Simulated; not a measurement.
Take the following structure.

```cif
data_structure
_symmetry_space_group_name_H-M 'P 1'
_symmetry_Int_Tables_number 1
_cell_length_a 3.4441
_cell_length_b 3.5846
_cell_length_c 5.8027
_cell_angle_alpha 90.000
_cell_angle_beta 90.000
_cell_angle_gamma 118.601
_cell_volume 62.90
loop_
_atom_site_label
_atom_site_type_symbol
_atom_site_fract_x
_atom_site_fract_y
_atom_site_fract_z
_atom_site_occupancy
Hf1 Hf 0.00000 0.00000 0.00000 1
S1 S 0.67042 0.34146 0.74387 1
S2 S 0.32958 0.65854 0.25613 1
```

Q: Work out the structure from the coordinates.

A: The material is HfS₂. Strictly the space group is P-1 (No. 2, within 0.01 Å). It is a distorted form of a primitive hexagonal structure, space group P-3m1 (No. 164) within 0.25 Å: cadmium iodide (CdI₂, 1T) type. In the cell are 1 Hf, 2 S, which makes 1 formula unit. The polyhedra are HfS6 octahedra; they share edges. Each Hf has six S in an octahedral arrangement at 2.52 to 2.55 Å. The S atoms are each bonded to three Hf in a trigonal pyramidal arrangement at 2.52 to 2.55 Å. Not all metal-metal contacts are counted. The bonds build HfS2 layers parallel to (001).

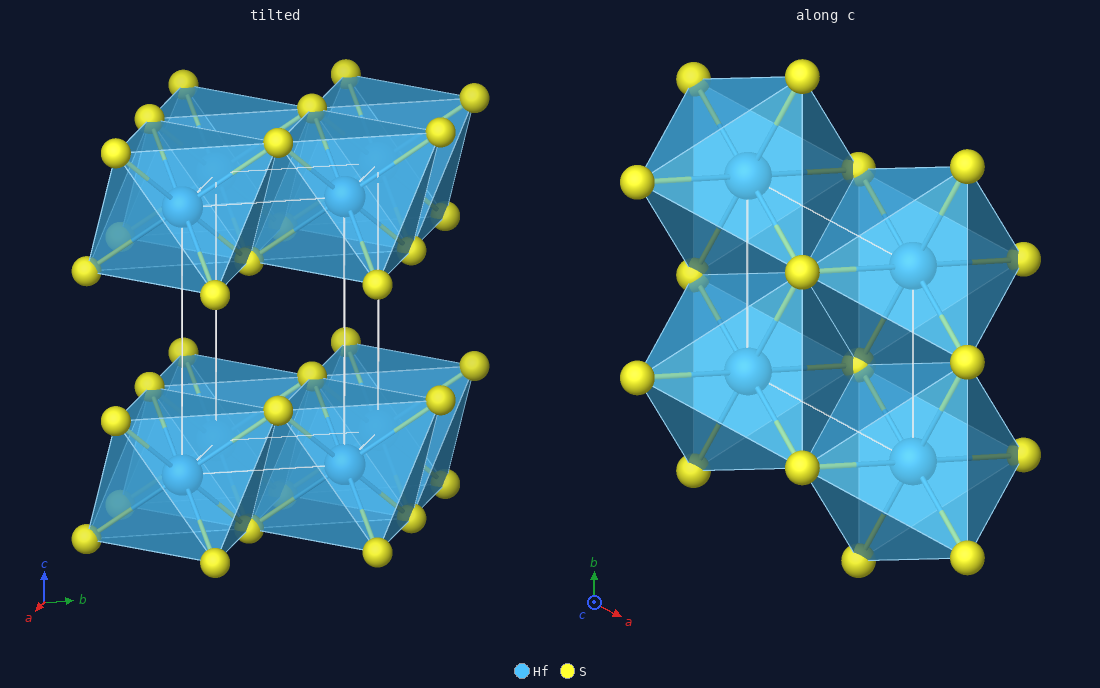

This polyhedral model is shown slightly off an axis and along the c axis. One unit cell is framed, with atoms on its boundary repeated. Some neighbours outside the box are added.

The starting point was a structure listed in the Materials Project. It was relaxed with the program, DFT PBE+D3(BJ), scalar-relativistic, plane waves, PAW under a constraint or pressure on the cell, so some stress remains.

Cost: the PBE+D3(BJ) cell relaxation behind this (3 atoms in its input) needed 3.1 min of wall time on one thread (processor not recorded). Launch command: `dft run input.yaml --threads 1 --pin off --max-ram 1331MiB --backend cpu --events-out ev --progress --plain --runs-dir out`. The program was a development build.
